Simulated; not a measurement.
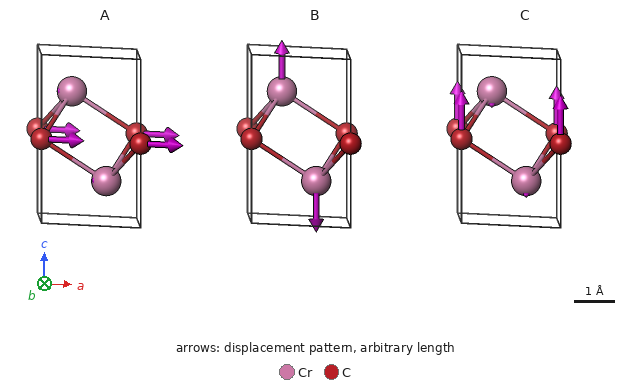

Modes of crystalline Cr2C, space group P-3m1 (No. 164), at the zone centre (one member of each degenerate set). The purple arrows are the displacements of the atoms (eigenvector over the root of the mass), of arbitrary overall length and sign. Style: ball-and-stick. Shown: the cell of the calculation, from a free direction.

All numbers below come from DFT PBE, scalar-relativistic, plane waves, PAW.

The frequencies depend somewhat on the k-mesh and the smearing.

### Which are infrared-active and which Raman-active?

A is E_u, infrared-active by symmetry (686 cm⁻¹). B is A₁g, Raman-active by symmetry (372 cm⁻¹). C is A₂u, infrared-active by symmetry (659 cm⁻¹). The crystal has a centre of inversion, so no mode is both. In a metal the free carriers screen the infrared response.

Limits of the set-up: an element that often carries a moment was run without spin polarisation.

Timing: the PBE phonon run behind this took 13 min of wall time on one thread of AMD EPYC (Zen 3), with a peak memory of 1.9 GiB. The host was shared with other jobs. The program was a development build.
